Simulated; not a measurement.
Read the following structure.

```
Cd Te Se
1.0
     4.45979    0.00000    0.00000
     0.00000    8.91843    0.00000
     0.00000    0.00000    6.28722
Cd Te Se
4 1 3
Direct
  0.00000 0.23859 0.00864
  0.50000 0.00000 0.50797
  0.00000 0.76141 0.00864
  0.50000 0.50000 0.47412
  0.00000 0.50000 0.75069
  0.50000 0.24236 0.25023
  0.00000 0.00000 0.74949
  0.50000 0.75764 0.25023
```

Interpret the file: composition, symmetry and coordination.

Its composition is Cd4TeSe3. Space group Pmm2 (No. 25), lattice primitive orthorhombic. The cell has 8 atoms, namely 4 Cd, 1 Te, 3 Se. Each Te atom is coordinated by four Cd in a tetrahedral arrangement at 2.83 to 2.84 Å. Each Se has four Cd in a tetrahedral arrangement at 2.68 to 2.70 Å. Cd takes three kinds of site: 2g with three Se and one Te in a tetrahedral arrangement (2.68 to 2.70 Å to Se, 2.84 Å to Te); 1c with four Se in a tetrahedral arrangement at 2.70 Å; 1d with two Te and two Se in a tetrahedral arrangement (2.83 Å to Te, 2.69 Å to Se). The bonds build a three-dimensional framework.

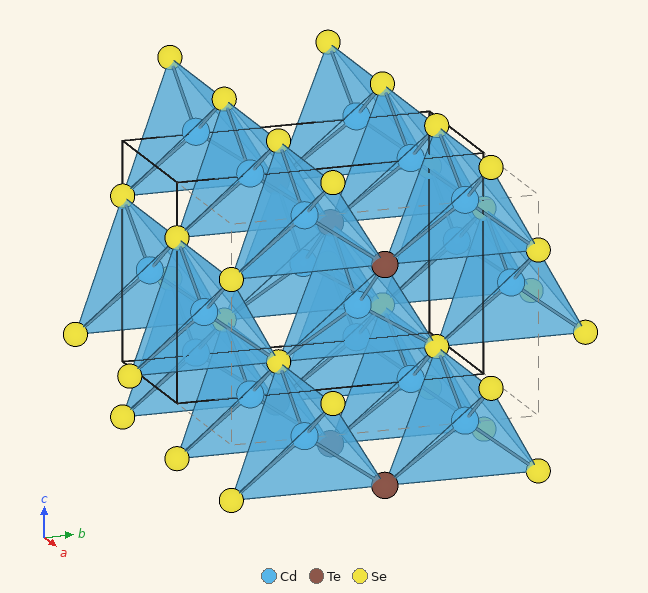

The figure gives a polyhedral picture of the atoms, viewed slightly off an axis. A block of 2×1×1 cells is shown, with one conventional unit cell in solid outline. Some neighbours outside the box are added. Colours: cadmium blue, tellurium brown, selenium yellow.

Source of the structure: a structure listed in the Materials Project. Atoms and cell were optimised with the program, DFT, PBE, plane waves, PAW.

Cost: the PBE relaxation behind this (8 atoms in its input) took 48 s (wall time) on 4 threads of Intel Xeon 6975P-C (Granite Rapids), with a peak memory of 1.2 GiB. Launch command: `dft run input.yaml --threads 4 --pin off --max-ram 5529MiB --backend cpu --events-out ev --progress --plain --runs-dir out`. The host was shared, and the program was a development build.
